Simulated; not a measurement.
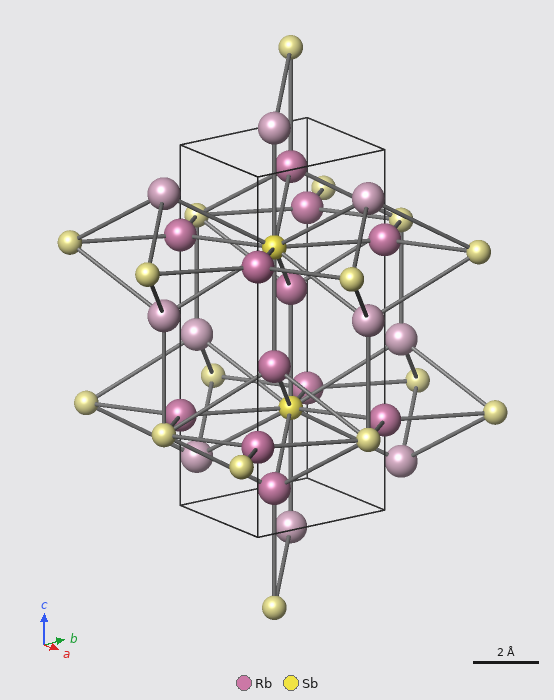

A ball-and-stick rendering, viewed slightly off an axis. The conventional unit cell is outlined; an atom on or near a face, edge or corner is repeated at each equivalent position. Outside the box, the atoms bonded to those within are drawn, in fainter colours.

Rb₃Sb, space group P6_3/mmc (No. 194), a = 6.421 Å, b = 6.421 Å, c = 11.376 Å, α = 90.00°, β = 90.00°, γ = 120.00°. The model was built from a structure listed in the Materials Project. Earlier steps of the study may have refined or changed the cell and positions. It went into a calculation with the program.

This one geometry was computed with an electronic-structure code (DFT, plane waves, PAW) at four levels of theory: LDA, r2SCAN, PBE and PBE with spin-orbit coupling.

**How does the band gap change with the level of theory?**

LDA: a metal; PBE with spin-orbit coupling: a gap of 0.05 eV, indirect; PBE: a gap of 0.08 eV, indirect; r2SCAN: a gap of 0.41 eV, indirect.

**Collect the results in a table.**

| level | cutoff (eV) | k-mesh of the run's cell | gap (eV) | pressure (GPa) |
| --- | --- | --- | --- | --- |
| LDA | 420 | 6×6×4 | metal | -1.3 |
| r2SCAN | 500 | 6×6×4 | 0.41 | -0.3 |
| PBE | 420 | 6×6×4 | 0.08 | 0.0 |
| PBE with spin-orbit coupling | 420 | 6×6×4 | 0.05 | 0.0 |

Gaps are taken on the k-mesh or band path of each run.

Wall times with 8 atoms in the input: LDA single point, 1.8 min; PBE single point, 2 min; r2SCAN single point, 3.4 min; PBE single point with spin-orbit coupling, 11 min. They ran on 2 threads of Arm Neoverse V1. Each time covers all that its run computed. The hosts were shared, so the times are rough. The program was a development build.
